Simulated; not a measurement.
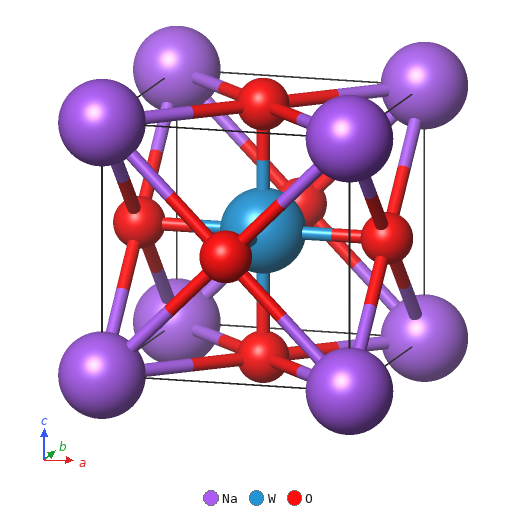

Ball-and-stick representation of a periodic structure, projected slightly off an axis. The conventional unit cell is outlined; an atom on or near a face, edge or corner is repeated at each equivalent position.

Contacts drawn as bonds: Na–O up to 3.02 Å, O–W up to 2.43 Å (cut-off distances).

### Formula?

NaWO₃. The cell holds 1 Na, 1 W, 3 O, counting shared atoms by their share.

### Which space group does it belong to?

Pm-3m (No. 221), with Na on 1a, W on 1b and O on 3c.

### Structure type?

Cubic perovskite.

### What extended units do the bonds make?

The bonds build a three-dimensional framework.

It derives from a structure as deposited in the Crystallography Open Database. Earlier steps of the study may have refined or changed the cell and positions. A calculation with the program used it as input.

At this level of theory the cell isn't at rest (compressed, at 12 GPa), so its distances can differ from those at equilibrium, the more so the softer the solid.

The PBE+U single point behind this (5 atoms in its input) took 4.8 s of wall time on one thread (processor not recorded). The program was a development build.
